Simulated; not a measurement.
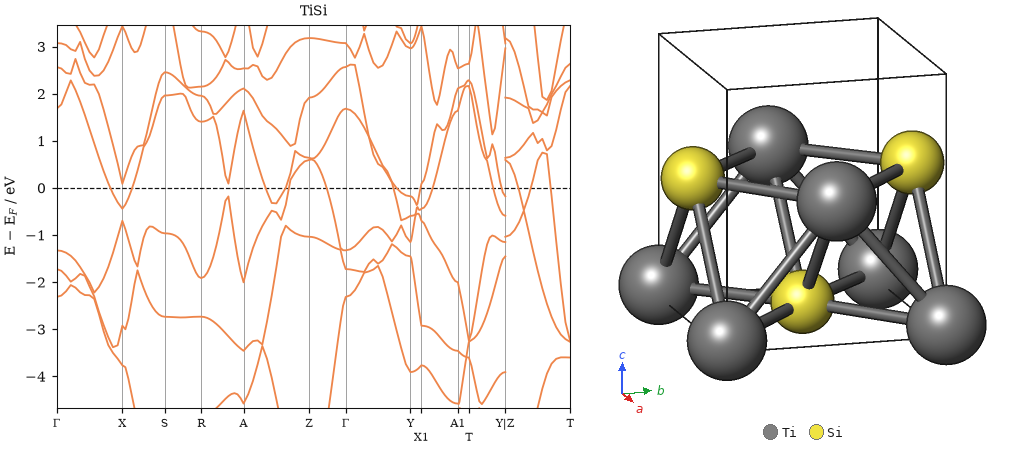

Band structure of TiSi, space group Amm2, 2 atoms in the primitive cell (a = 3.80 Å, b = 2.80 Å, c = 2.80 Å, α = 80.36°, β = 90.00°, γ = 90.00°), beside the structure. Method: PBEsol, Ti d U = 2 eV, built-in PAW, no spin polarisation, no spin-orbit coupling, 7×10×10 k mesh, 420 eV cutoff, Fermi-Dirac smearing of 0.05 eV. Energies are counted from the Fermi level.

A metal: bands cross the Fermi level along this path. At Y the nearest levels lie 0.18 eV below and 2.96 eV above the Fermi level.

The PAW data sets were made with another functional. The cell comes from a database of computed structures, and whether it is the stable form of this composition wasn't checked. Bands are joined in order of energy, so crossings between the computed points show as kinks or gaps. In reduced coordinates of the cell that was run, X is (0, 0.428, −0.428), S is (0, 0, −0.5), R is (−0.5, 0, −0.5), A is (−0.5, 0.428, −0.428), Z is (−0.5, 0, 0), Y is (0, −0.5, −0.5), X1 is (0, −0.428, −0.572), A1 is (−0.5, −0.428, −0.572) and T is (−0.5, −0.5, −0.5).

Timing: the PBEsol+U band structure behind this (2 atoms in its input) took 5.8 s of wall time on 2 threads of Arm Neoverse V2, with a peak memory of 0.35 GiB. The command was `dft run input.yaml --threads 2 --pin off --max-ram 5632MiB --backend cpu --events-out ev --progress --plain --runs-dir out`. The host was shared with other jobs. The program was a development build.
